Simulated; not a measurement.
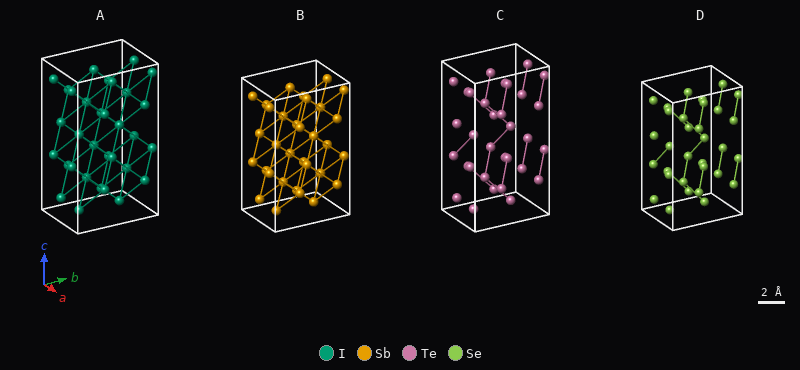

One structure type (space group P3_221 for the parent) with different elements on its sites, each relaxed in cell and atoms to zero pressure (within 0.1 GPa). A ball-and-stick model of the cell of the calculation, reduced to other axes, repeated to show the pattern, seen slightly off an axis. Lengths and directions refer to the drawn axes.

Method: DFT PBEsol, scalar-relativistic, plane waves, PAW. (plane-wave cutoff 420 eV; k-point mesh 12 × 12 × 8; occupations gaussian; no spin polarisation) Smearing widths differ between the runs.

Give the formulas, and rank the crystals by volume per atom, smallest first.

D = Se (24.2 Å³), B = Sb (28.7 Å³), C = Te (32.1 Å³), A = I (38.4 Å³).

Limits of the set-up: an odd number of electrons was run without spin polarisation, which fails if the electron would localise.

Timing: 4 of the runs behind this (PBEsol cell relaxation; inputs of 3 atoms) took 29 to 83 s of wall time each, on one thread (processor not recorded). The program was a development build.
